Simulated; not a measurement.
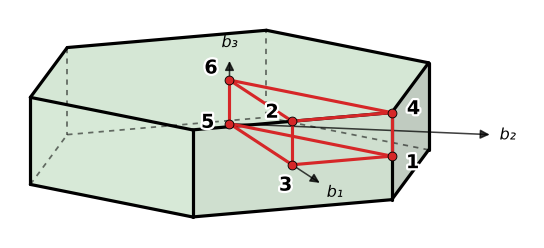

The first Brillouin zone of a primitive hexagonal lattice (hP; extended symbol hP2) is drawn with its special points numbered. Crystal: ScCuO2, the input geometry of an electronic-structure calculation (not necessarily at equilibrium). Symmetry computed with spglib at a tolerance of 0.002 Å; standard conventional cell.

a = 3.217 Å, b = 3.217 Å, c = 11.405 Å, α = 90.00°, β = 90.00°, γ = 120.00°.

Labels and path follow the convention of Hinuma et al. (2017), as computed by seekpath; the arrows show the directions of the reciprocal primitive vectors b₁, b₂, b₃, in which coordinates are given.

### Which special point is each number?

```csv
no.,label,coordinates
1,K,"(1/3, 1/3, 0)"
2,L,"(1/2, 0, 1/2)"
3,M,"(1/2, 0, 0)"
4,H,"(1/3, 1/3, 1/2)"
5,Γ,"(0, 0, 0)"
6,A,"(0, 0, 1/2)"
```

Time and hardware: the run behind this (8 atoms in its input) needed 6 s on 2 threads (processor not recorded). The program was a development build.
